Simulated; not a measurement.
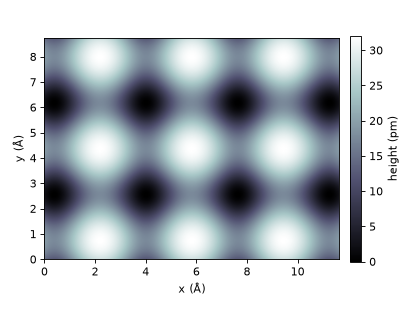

Simulated STM image (constant-current image at a set point of 2.3 × 10⁻⁷ e/Å³, sample bias −1.00 V).

Tersoff–Hamann simulation (s-wave tip); biases are sample biases. Bias windows are sharp sums over the levels of the k mesh.

> Give the periodicity of the image.

The pattern repeats on a square lattice with shortest vectors of 3.6 Å at 90°, a cell of 13.2 Å², with 1 maximum above 60 % of the range in each cell.

The surface:

Monolayer ZrSiTe. The brightest spots lie over the top Te atoms; the darkest points are over the Zr atoms 1.4 Å below the top plane.

These are results of DFT PBE+D3(BJ), scalar-relativistic, plane waves, PAW, not measurements. Cutoff 420 eV, 20 × 20 k-points, Gaussian smearing 0.05 eV, dipole correction. No spin polarisation. Spin–orbit coupling is left out; with Te it can shift levels and gaps.

Timing: 3 timed runs behind this (inputs of 6 atoms) needed 46 s to 2.5 min of wall time each, on one thread of Arm Neoverse V1. Among them: PBE+D3(BJ) relaxation, 46 s. The hosts were shared, so the times are rough. The program was a development build.
